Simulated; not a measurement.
P2W

Input

```
crystal:
  lattice:
    - [8.3718879655, 0.0, 0.0]
    - [0.0, 3.1550704797, 0.0]
    - [-3.6012493596, 0.0, 6.518141785]
  atoms:
    - { symbol: P, position: [0.6385640608, 0.5, 0.0246066324] }
    - { symbol: P, position: [0.3614359392, 0.5, 0.9753933676] }
    - { symbol: P, position: [0.1012281435, 0.5, 0.3994160828] }
    - { symbol: P, position: [0.8987718565, 0.5, 0.6005839172] }
    - { symbol: P, position: [0.1385640608, 0.0, 0.0246066324] }
    - { symbol: P, position: [0.8614359392, 0.0, 0.9753933676] }
    - { symbol: P, position: [0.6012281435, 0.0, 0.3994160828] }
    - { symbol: P, position: [0.3987718565, 0.0, 0.6005839172] }
    - { symbol: W, position: [0.8424010767, 0.0, 0.2938110993] }
    - { symbol: W, position: [0.1575989233, 0.0, 0.7061889007] }
    - { symbol: W, position: [0.3424010767, 0.5, 0.2938110993] }
    - { symbol: W, position: [0.6575989233, 0.5, 0.7061889007] }
basis:
  ecutwfc: 420
kpoints:
  mp_grid: { grid: [6, 12, 6] }
hamiltonian:
  xc: pbesol
scf:
  occupations: { method: gaussian, width: 0.1 }
output:
  forces: true
  stress: true
  eigenvalues: true
  write_density: true
  write_potential: true
  elf: true
  volumetric_format: npy
relax:
  adjacent_minimum: "off"
  f_tol: 0.008
  max_steps: 40
  cell: { stress_tol: 0.015, fix: [a, angles] }
```

Launched as:

```sh
dft run input.yaml --threads 1 --pin off --max-ram 2560MiB --backend cpu --events-out ev --progress --plain --runs-dir out
```

Below, planes, directions and counts refer to the conventional cell (a = 8.37 Å, b = 3.15 Å, c = 7.45 Å, α = 90.00°, β = 118.92°, γ = 90.00°).

The fields are those of the run's last geometry, not of the input's.

Space group C2/m; changed on purpose from its base cell (uniaxial strain along a, b, c and atoms relaxed: -1.0 %).

Theory: DFT PBEsol, scalar-relativistic, plane waves, PAW.

### What can the converged valence pseudo-density and electron localisation function tell about the bonding?

P–W (2.45 Å): ρ is about 0.6 e/Å³ halfway; the ELF peaks at about 0.90 in the valence shell of P, 0.7 Å from its nucleus, and is about 0.50 at the midpoint.

### Metal or insulator at this level of theory?

It has no gap at the Fermi level at this level of theory.

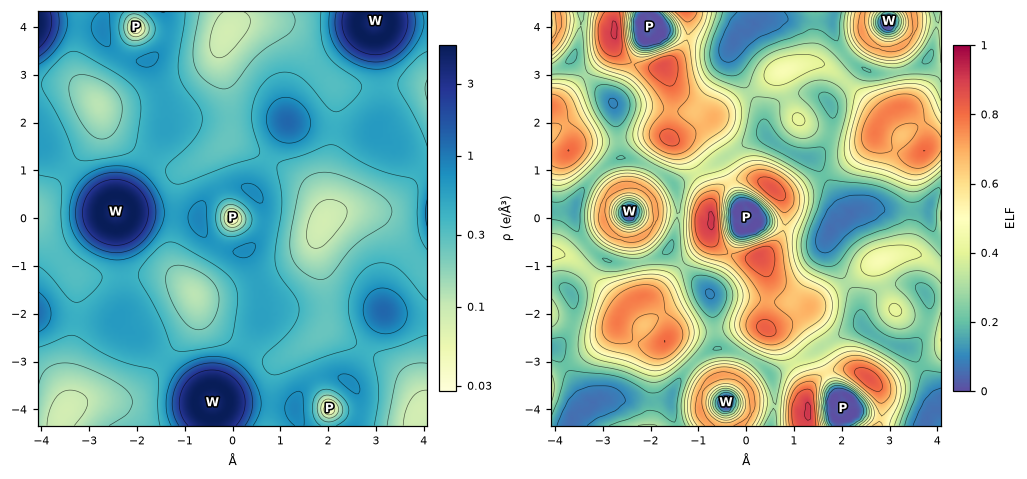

Computed valence pseudo-density and electron localisation function on the (11̄0) plane of the conventional cell, in this order. Atoms just off the plane (P, 0.8 Å away and W, 0.9 Å away) can leave unmarked features too.

In a PAW calculation such maps are meaningful between the atoms, not at the nuclei.

Cost: the PBEsol cell relaxation behind this (12 atoms in its input) took 7.9 min of wall time on one thread of Arm Neoverse V2, with a peak memory of 1.1 GiB. The host was shared with other jobs. The program was a development build.
